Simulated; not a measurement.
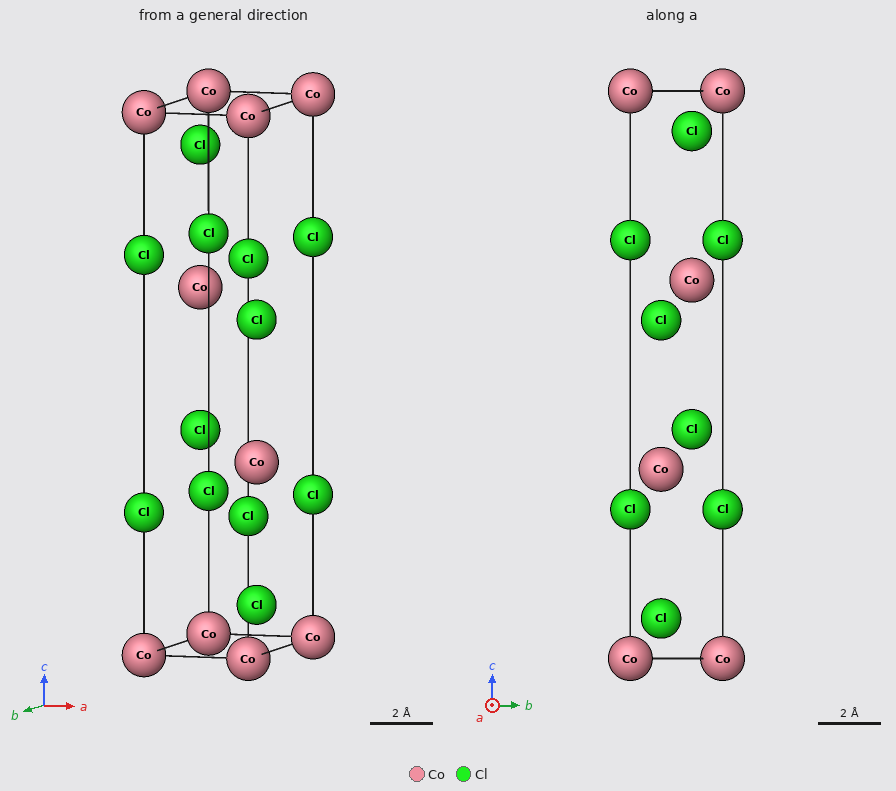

View from a general direction and along the a axis, drawn as a spheres-only model. Thin lines show the conventional unit cell, with boundary atoms drawn in all their periodic places.

Lattice parameters: a = 3.450 Å, b = 3.450 Å, c = 18.390 Å, α = 90.00°, β = 90.00°, γ = 120.00°.

> Which compound is drawn?

CoCl$_{2}$. The cell holds 3 Co, 6 Cl, counting shared atoms by their share.

> State the lattice type.

Rhombohedral (trigonal R) lattice; the crystal system is trigonal.

> Identify the space group.

R-3m (No. 166), with Co on 3a and Cl on 6c.

> Which prototype does it follow?

Cadmium chloride (CdCl₂) type.

The structure comes from a structure as deposited in the Crystallography Open Database. Earlier steps of the study, as a rule a relaxation of our own, may have changed the cell and positions, so they can lie some per cent off the listed ones. It was set up as input for a calculation with the program.

Timing: the LDA+U single point behind this (3 atoms in its input) was stopped at its time limit after 2.9 min of wall time on 4 threads of Arm Neoverse V2, with a peak memory of 2.8 GiB. The host was shared with other jobs. The program was a development build.
